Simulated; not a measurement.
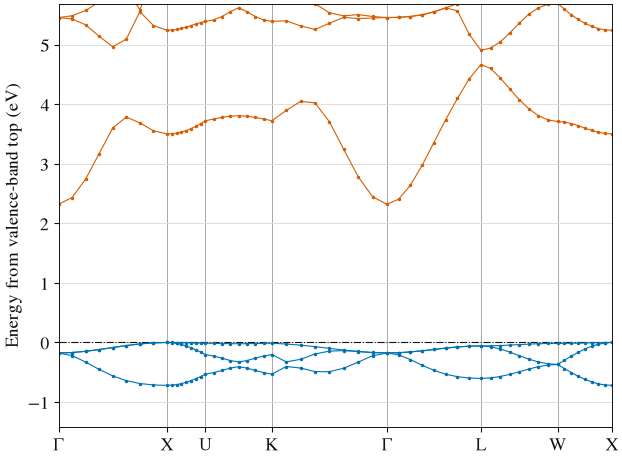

Band structure. Energies are counted from the top of the valence band. The path runs straight from each named point to the next.

Question: Which system does the plot belong to?
A. Hf, space group Fm-3m, 1 atom in the cell; PBE
B. YAs, space group Fm-3m (No. 225), 2 atoms in the cell; PBEsol
C. K2S, space group Fm-3m, 3 atoms in the cell; PBE

Answer: C. The material is gapped. The gap along this path is 2.32 eV and indirect, from the valence-band top at X to the conduction-band bottom at Γ; the smallest direct gap is 2.50 eV, at Γ. Two bands meet at the valence-band top at X: it is doubly degenerate (spin aside). The top valence band spans 0.2 eV and the lowest conduction band 2.3 eV; the flat valence band points to heavy, poorly mobile holes. A face-centred cubic lattice: the path Γ–X–U–K–Γ–L–W–X runs through the special points of its Brillouin zone.

Level of theory: DFT, PBE, all-electron LAPW, scalar-relativistic, no spin polarisation, 10×10×10 k mesh.

Timing: 3 timed runs behind this needed 5.7 to 12 s of wall time each, on one thread (processor not recorded). The program was a development build.
